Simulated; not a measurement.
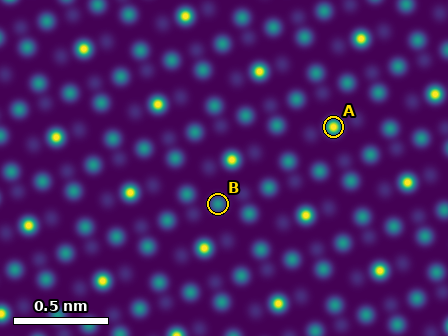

Z-contrast image of Co3O4 (Fd-3m, No. 227) along [110]. Simulation: incoherent imaging, intensity Z^1.7 per atom, probe width 0.66 Å, thin sample. Model: the geometry given to an electronic-structure calculation, possibly off equilibrium.

```cif
data_structure
_symmetry_space_group_name_H-M 'Fd-3m:1'
_symmetry_Int_Tables_number 227
_cell_length_a 8.0837
_cell_length_b 8.0837
_cell_length_c 8.0837
_cell_angle_alpha 90.000
_cell_angle_beta 90.000
_cell_angle_gamma 90.000
_cell_volume 528.24
loop_
_atom_site_label
_atom_site_type_symbol
_atom_site_symmetry_multiplicity
_atom_site_Wyckoff_symbol
_atom_site_fract_x
_atom_site_fract_y
_atom_site_fract_z
_atom_site_occupancy
Co1 Co 8 a 0.25000 0.75000 0.75000 1
Co2 Co 16 d 0.12500 0.12500 0.62500 1
O1 O 32 e 0.38820 0.88820 0.88820 1
```

Which atoms make up the marked columns?

A: Co (2 Co per 5.72 Å along the beam; the brightest kind). B: Co (1 Co per 5.72 Å along the beam; about 50 % of the brightest peak). Brightness is counted from the darkest point of the image.

Cost: the run behind this (14 atoms in its input) took 1.7 s of wall time on 2 threads of Arm Neoverse V2, with a peak memory of 0.45 GiB. The host was shared, so the time is rough. The program was a development build.
